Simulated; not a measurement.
Geometry relaxation of LaSF (part 1 of 2)

System: LaSF (6 atoms in the cell).
Method: DFT PBE, spin-orbit coupling, plane waves, PAW.

The structure derives from an entry of the Crystallography Open Database. It belongs to a series of runs on one base structure; here: volume × 1.040.

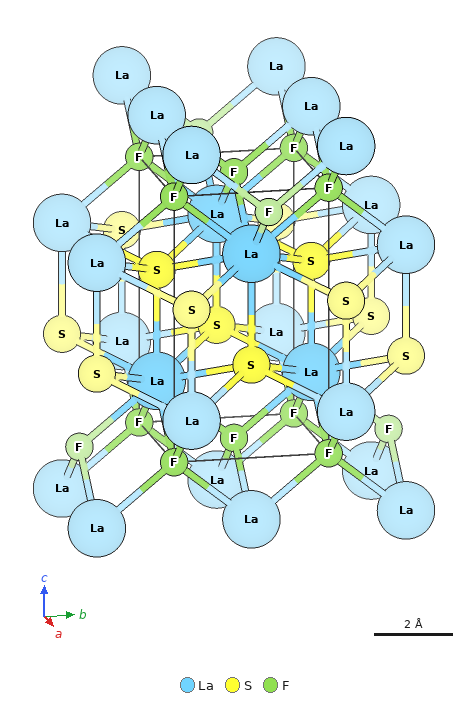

*The starting structure (ball-and-stick view of the cell of the calculation, seen slightly off an axis; neighbours outside the cell are drawn fainter).*

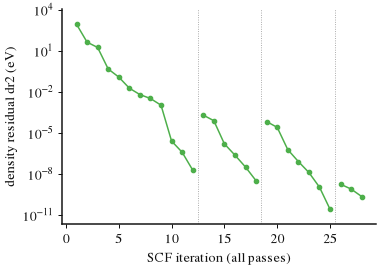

*Convergence of the self-consistent field: density residual dr2 against the SCF iteration. The dotted lines part the SCF passes of the relaxation: geometry steps, rejected trials and re-solves on a re-selected basis.*

The passes take 12, 6, 7 and 3 iterations.

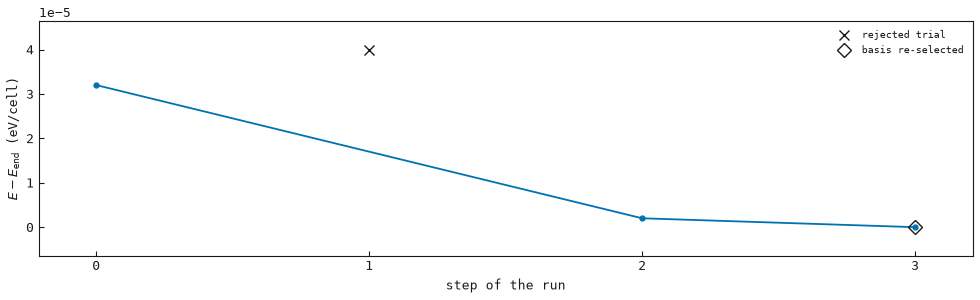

*Progress of the relaxation, step by step (the first geometry is step 0 here and step 1 in the log).*

Over 2 geometry steps the energy falls by next to nothing (0.0 meV per cell of the calculation). The largest force component goes from 0.012 to 0.0023 eV/Å. Pressure: −3.27 GPa at the start and −3.27 GPa at the end. The line search rejected the trial step at point 1 (counted from 0) and went back. No atom moves by more than 0.005 Å relative to the cell. The space group stays P4/nmm (No. 129). A last SCF at the same geometry on a re-selected plane-wave basis shifts the energy by next to nothing (0.0 meV per cell of the calculation). (Atoms are counted from 1 in the order of the input.)

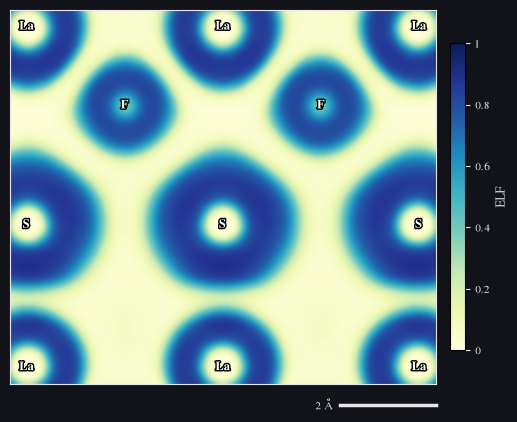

*Electron localisation function on the (100) plane of the conventional cell.*

La–S (2.98 Å): the ELF peaks at about 0.90 in the valence shell of S, 0.9 Å from its nucleus, and drops to about 0.20 between the two atoms. The strong features right at La lie inside the PAW spheres (semicore, d or f shells) and say nothing about bonding. The plotted fields are those of the smooth pseudo-waves, so they aren't physical inside the PAW spheres.

The input that produced these results follows, with the program's output.

The input
```yaml
crystal:
  lattice:
    - [4.1076240025, 0.0, 0.0]
    - [0.0, 4.1076240025, 0.0]
    - [0.0, 0.0, 7.1260404356]
  atoms:
    - { symbol: La, position: [0.5, 0.0, 0.2317249605] }
    - { symbol: La, position: [0.0, 0.5, 0.7682750395] }
    - { symbol: S, position: [0.5, 0.0, 0.6495627477] }
    - { symbol: S, position: [0.0, 0.5, 0.3504372523] }
    - { symbol: F, position: [0.0, 0.0, 0.0] }
    - { symbol: F, position: [0.5, 0.5, 0.0] }
basis:
  ecutwfc: 420
  ecutrho_ratio: 4
kpoints:
  mp_grid: { grid: [6, 6, 4] }
hamiltonian:
  xc: pbe
scf:
  occupations: { method: gaussian, width: 0.05 }
output:
  forces: true
  stress: true
  eigenvalues: true
  populations: true
  write_density: true
  write_potential: true
  elf: true
  volumetric_format: npy
magnetization:
  noncollinear: true
  spin_orbit: true
relax:
  f_tol: 0.01
  max_steps: 40
  cell: { stress_tol: 0.1, fix: [volume] }
```

Command:
```bash
dft run input.yaml --threads 4 --pin off --max-ram 8192MiB --backend cpu --events-out ev --progress --plain --runs-dir out
```

What the program printed
```
La: projections on atomic orbitals take those of the free atom [Kr 4d10] 4f0 5s2 5p6 5d1 6s2, of charge +0.00 (hamiltonian.pseudopotentials.projection_atoms); the dataset's partial waves leave at most 8.5e-6 of an orbital's norm unspanned inside its sphere
Engine: dft, x86_64-unknown-linux-gnu
Pseudopotentials: kind: paw_fr
Pseudopotential: La, paw_fr, valence charge 11, recommended cutoff 420 eV (normal), La.paw#standard-fr
Pseudopotential: S, paw_fr, valence charge 6, recommended cutoff 420 eV (normal), S.paw#standard-fr
Pseudopotential: F, paw_fr, valence charge 7, recommended cutoff 420 eV (normal), F.paw#standard-fr
Functional definition: PBE
  parameter kappa = 0.804
  parameter beta = 0.06672455060314922
  exchange = pbe_x(kappa = kappa, mu = beta*pi^2/3)
  correlation = pbe_c(beta = beta)
non-collinear run that drives no moment, with spin-orbit: no starting moment large enough to seed its density (crystal.atoms[].spin), no starting occupations that ask for one, no magnetisation constraint and no magnetic field, so the semilocal B_xc is pinned to zero
Crystal: 6 atoms, lattice volume = 120.235 Å³
Basis set: ecut = 420 eV, 2359 PW (Γ), exchange–correlation on 60×60×96 points (8 copies of the dense FFT grid, shifted against one another)
Bands: 60, of which v1, the nominal top of the filled ones, is band 48 counted from 1 (47 counted from 0)
Symmetry: 16 space group operations + 16 with time reversal
Magnetic group: BNS 129.412 (UNI 1072), of the structure as read, at distance tolerance 4.9e-5 Å
k-points: 30 of 144
Projection manifold: j_resolved (fully-relativistic pseudo-atomic orbitals)
Non-local potential: La, projectors of the file, l = 0: 3, l = 1: 4, l = 2: 4, l = 3: 6
Non-local potential: S, projectors of the file, l = 0: 2, l = 1: 4, l = 2: 4
Non-local potential: F, projectors of the file, l = 0: 2, l = 1: 4, l = 2: 2
PAW form: soft (Blöchl's): semilocal exchange-correlation on the pseudo side does not see the compensation charge
PAW one-centre angular grid: La, 590 points (default); XC on 64 Gauss nodes
PAW one-centre angular grid: S, 110 points (default); XC on 64 Gauss nodes
PAW one-centre angular grid: F, 110 points (default); XC on 64 Gauss nodes
Initial density: superposition of atomic densities (chi_scale 0.1, normalization cell, long waves kept (reshape's long-wave potential 0.35 eV rms))
Initial wavefunctions: pseudopotential atomic-orbital guess
Functional: x = pbe(κ = 0.804, μ = 0.2195149727645171), c = pbe(β = 0.06672455060314922)
SCF iter   1: F=—  HF=-15982.250133 eV  |F-HF|=—  |Δ(HF+E_count)|=         —  Δρ=6.46e-1  dr2=8.74e2  dr2_m=0.00e0 (ungated)  ethr=3.10e-3  |M|=0.00e0 ∫|m|=0.00e0 μB  |m|>n=0.0e0 m-floor=0.0e0 τ_xc=0.0e0  β_m=0.30  ⟨swp⟩=4.9  Hψ=4939  notcnv=0
preconditioner: auto → Kerker (q_TF=auto, 2.341 Å⁻¹)  [metal: Δε(μ)=0.005 eV  Ē_g=9.308 eV  σ=0.050 eV  W_gap=0.06  n_scr=36 (ndim 8)  ℏωp=22.5 eV  f_vac=0.000  D(μ)=39.71/eV (n_scr^D=944)]
spin=Noncollinear: Kerker preconditioning applied to the charge; magnetization (m_x, m_y, m_z) channels mix plain (no charge-response kernel on spin).
SCF iter   2: F=—  HF=-15960.032114 eV  |F-HF|=—  |Δ(HF+E_count)|=    2.22e1  Δρ=2.10e-1  dr2=4.29e1  dr2_m=0.00e0 (ungated)  ethr=3.10e-3  |M|=0.00e0 ∫|m|=0.00e0 μB  |m|>n=0.0e0 m-floor=0.0e0 τ_xc=0.0e0  β_m=0.27  ⟨swp⟩=12.7  Hψ=7288  notcnv=0  defer=38
preconditioner: auto → Resta (q_TF=auto, 2.341 Å⁻¹)  ε∞=3.8  [insulator: Δε(μ)=2.960 eV  Ē_g=12.820 eV  σ=0.050 eV  W_gap=1.00  n_scr=36 (ndim 8)  ℏωp=21.4 eV  f_vac=0.000  D(μ)=0.00/eV (n_scr^D=0)  ε∞_Penn≈3.8]
spin=Noncollinear: Resta preconditioning applied to the charge; magnetization (m_x, m_y, m_z) channels mix plain (no charge-response kernel on spin).
SCF iter   3: F=—  HF=-15951.023621 eV  |F-HF|=—  |Δ(HF+E_count)|=    9.01e0  Δρ=1.26e-1  dr2=1.75e1  dr2_m=0.00e0 (ungated)  ethr=3.10e-3  |M|=0.00e0 ∫|m|=0.00e0 μB  |m|>n=0.0e0 m-floor=0.0e0 τ_xc=0.0e0  β_m=0.57  ⟨swp⟩=4.4  Hψ=2016  notcnv=0  defer=212
SCF iter   4: F=—  HF=-15944.854825 eV  |F-HF|=—  |Δ(HF+E_count)|=    6.17e0  Δρ=2.20e-2  dr2=4.70e-1  dr2_m=0.00e0 (ungated)  ethr=3.10e-3  |M|=0.00e0 ∫|m|=0.00e0 μB  |m|>n=0.0e0 m-floor=0.0e0 τ_xc=0.0e0  β_m=0.64  ⟨swp⟩=10.9  Hψ=3786  notcnv=0  defer=276
SCF iter   5: F=—  HF=-15944.748027 eV  |F-HF|=—  |Δ(HF+E_count)|=   1.07e-1  Δρ=9.94e-3  dr2=1.21e-1  dr2_m=0.00e0 (ungated)  ethr=9.79e-4  |M|=0.00e0 ∫|m|=0.00e0 μB  |m|>n=0.0e0 m-floor=0.0e0 τ_xc=0.0e0  β_m=0.72  ⟨swp⟩=6.8  Hψ=1908  notcnv=0  defer=262
SCF iter   6: F=—  HF=-15944.724623 eV  |F-HF|=—  |Δ(HF+E_count)|=   2.34e-2  Δρ=3.08e-3  dr2=1.87e-2  dr2_m=0.00e0 (ungated)  ethr=2.52e-4  |M|=0.00e0 ∫|m|=0.00e0 μB  |m|>n=0.0e0 m-floor=0.0e0 τ_xc=0.0e0  β_m=0.86  ⟨swp⟩=7.1  Hψ=2011  notcnv=0  defer=270
SCF iter   7: F=—  HF=-15944.722876 eV  |F-HF|=—  |Δ(HF+E_count)|=   1.75e-3  Δρ=1.72e-3  dr2=6.36e-3  dr2_m=0.00e0 (ungated)  ethr=3.90e-5  |M|=0.00e0 ∫|m|=0.00e0 μB  |m|>n=0.0e0 m-floor=0.0e0 τ_xc=0.0e0  β_m=0.92  ⟨swp⟩=4.6  Hψ=1695  notcnv=0  defer=214
SCF iter   8: F=—  HF=-15944.721857 eV  |F-HF|=—  |Δ(HF+E_count)|=   1.02e-3  Δρ=1.28e-3  dr2=3.29e-3  dr2_m=0.00e0 (ungated)  ethr=1.32e-5  |M|=0.00e0 ∫|m|=0.00e0 μB  |m|>n=0.0e0 m-floor=0.0e0 τ_xc=0.0e0  β_m=0.96  ⟨swp⟩=3.5  Hψ=1113  notcnv=0  defer=196
SCF iter   9: F=—  HF=-15944.721172 eV  |F-HF|=—  |Δ(HF+E_count)|=   6.85e-4  Δρ=7.02e-4  dr2=1.07e-3  dr2_m=0.00e0 (ungated)  ethr=6.85e-6  |M|=0.00e0 ∫|m|=0.00e0 μB  |m|>n=0.0e0 m-floor=0.0e0 τ_xc=0.0e0  β_m=0.98  ⟨swp⟩=3.1  Hψ=1176  notcnv=0  defer=192
SCF iter  10: F=—  HF=-15944.720812 eV  |F-HF|=—  |Δ(HF+E_count)|=   3.60e-4  Δρ=4.14e-5  dr2=2.57e-6  dr2_m=0.00e0 (ungated)  ethr=2.24e-6  |M|=0.00e0 ∫|m|=0.00e0 μB  |m|>n=0.0e0 m-floor=0.0e0 τ_xc=0.0e0  β_m=0.99  ⟨swp⟩=3.6  Hψ=1642  notcnv=0  defer=190
SCF iter  11: F=—  HF=-15944.720959 eV  |F-HF|=—  |Δ(HF+E_count)|=   1.47e-4  Δρ=1.82e-5  dr2=3.91e-7  dr2_m=0.00e0 (ungated)  ethr=5.35e-9  |M|=0.00e0 ∫|m|=0.00e0 μB  |m|>n=0.0e0 m-floor=0.0e0 τ_xc=0.0e0  β_m=1.00  ⟨swp⟩=3.3  Hψ=1769  notcnv=0  defer=172
SCF iter  12: F=-15944.720959 eV  HF=-15944.720959 eV  |F-HF|=1.21e-8  |Δ(HF+E_count)|=   6.07e-8  Δρ=3.80e-6  dr2=1.95e-8  dr2_m=0.00e0 (ungated)  ethr=2.08e-10  |M|=0.00e0 ∫|m|=0.00e0 μB  |m|>n=0.0e0 m-floor=0.0e0 τ_xc=0.0e0  ⟨swp⟩=34.1  Hψ=11190  notcnv=0
SCF 1 converged in 12 iterations: F = -15944.720959 eV  dr2 = 1.95e-8
  greatest PAW one-centre occupation: 0.972 electrons in one spin orbital (limit 2), on the La atom at site 1 (counted from 0), in its partial waves of l = 0
relax step   1: F+E_penalty+E_count = -15944.72095926 eV  Δ(F+E_penalty+E_count) = +0.000e0 eV  max|allowed force component| = 1.152e-2 eV/Å  Δτ_max = 0.0000 Å  P = -3.269 GPa  Ω = 120.235 Å³  fix = [volume]  reactions: volume -3.269 GPa  (12 SCF iters, dr2 threshold 1.00e-7 eV, accepted)
Projection manifold: j_resolved (fully-relativistic pseudo-atomic orbitals)
Initial density: handed on by an earlier stage of this run
Initial wavefunctions: those handed on with the density
iter 1 solved again at ethr=3.52e-7 eV; its pass at ethr=3.10e-3 eV (dr2=1.69e-4 eV) is discarded
SCF iter   1: F=—  HF=-15944.720854 eV  |F-HF|=—  |Δ(HF+E_count)|=         —  Δρ=2.58e-4  dr2=2.01e-4  dr2_m=0.00e0 (ungated)  ethr=3.52e-7  |M|=0.00e0 ∫|m|=0.00e0 μB  |m|>n=0.0e0 m-floor=0.0e0 τ_xc=0.0e0  β_m=0.30  ⟨swp⟩=2.7  Hψ=4709  notcnv=0
preconditioner: auto → Resta (q_TF=auto, 2.341 Å⁻¹)  ε∞=5.2  [insulator: Δε(μ)=1.529 eV  Ē_g=10.402 eV  σ=0.050 eV  W_gap=1.00  n_scr=36 (ndim 8)  ℏωp=21.4 eV  f_vac=0.000  D(μ)=0.00/eV (n_scr^D=0)  ε∞_Penn≈5.2]
spin=Noncollinear: Resta preconditioning applied to the charge; magnetization (m_x, m_y, m_z) channels mix plain (no charge-response kernel on spin).
SCF iter   2: F=—  HF=-15944.720827 eV  |F-HF|=—  |Δ(HF+E_count)|=   2.64e-5  Δρ=1.67e-4  dr2=7.88e-5  dr2_m=0.00e0 (ungated)  ethr=3.52e-7  |M|=0.00e0 ∫|m|=0.00e0 μB  |m|>n=0.0e0 m-floor=0.0e0 τ_xc=0.0e0  β_m=0.55  ⟨swp⟩=2.2  Hψ=1180  notcnv=0
SCF iter   3: F=—  HF=-15944.720804 eV  |F-HF|=—  |Δ(HF+E_count)|=   2.30e-5  Δρ=3.35e-5  dr2=1.60e-6  dr2_m=0.00e0 (ungated)  ethr=1.64e-7  |M|=0.00e0 ∫|m|=0.00e0 μB  |m|>n=0.0e0 m-floor=0.0e0 τ_xc=0.0e0  β_m=0.67  ⟨swp⟩=2.1  Hψ=1459  notcnv=0
SCF iter   4: F=—  HF=-15944.720951 eV  |F-HF|=—  |Δ(HF+E_count)|=   1.46e-4  Δρ=1.54e-5  dr2=2.40e-7  dr2_m=0.00e0 (ungated)  ethr=3.33e-9  |M|=0.00e0 ∫|m|=0.00e0 μB  |m|>n=0.0e0 m-floor=0.0e0 τ_xc=0.0e0  β_m=0.66  ⟨swp⟩=2.0  Hψ=1566  notcnv=0
SCF iter   5: F=—  HF=-15944.720951 eV  |F-HF|=—  |Δ(HF+E_count)|=   2.03e-8  Δρ=4.85e-6  dr2=3.25e-8  dr2_m=0.00e0 (ungated)  ethr=5.01e-10  |M|=0.00e0 ∫|m|=0.00e0 μB  |m|>n=0.0e0 m-floor=0.0e0 τ_xc=0.0e0  β_m=0.67  ⟨swp⟩=2.0  Hψ=1488  notcnv=0
SCF iter   6: F=-15944.720951 eV  HF=-15944.720951 eV  |F-HF|=8.28e-10  |Δ(HF+E_count)|=   1.62e-9  Δρ=1.48e-6  dr2=3.23e-9  dr2_m=0.00e0 (ungated)  ethr=1.73e-11  |M|=0.00e0 ∫|m|=0.00e0 μB  |m|>n=0.0e0 m-floor=0.0e0 τ_xc=0.0e0  ⟨swp⟩=12.5  Hψ=6367  notcnv=0
SCF 2 converged in 6 iterations: F = -15944.720951 eV  dr2 = 3.23e-9
relax step   2: F+E_penalty+E_count = -15944.72095056 eV  Δ(F+E_penalty+E_count) = +8.706e-6 eV  max|allowed force component| = 2.191e-2 eV/Å  Δτ_max = 0.0030 Å  P = -3.266 GPa  Ω = 120.235 Å³  energy of the carried Pulay correction = +4.999e-15 eV  fix = [volume]  (6 SCF iters, dr2 threshold 8.29e-9 eV, rejected (line search))
Projection manifold: j_resolved (fully-relativistic pseudo-atomic orbitals)
iter 1 solved again at ethr=1.25e-7 eV; its pass at ethr=3.10e-3 eV (dr2=5.99e-5 eV) is discarded
```

Time and hardware: the PBE fixed-volume relaxation with spin-orbit coupling behind this (6 atoms in its input) took 67 s of wall time on 4 threads of Intel Xeon Platinum 8259CL (Skylake/Cascade Lake), with a peak memory of 1.2 GiB. The host was shared, and the program was a development build.
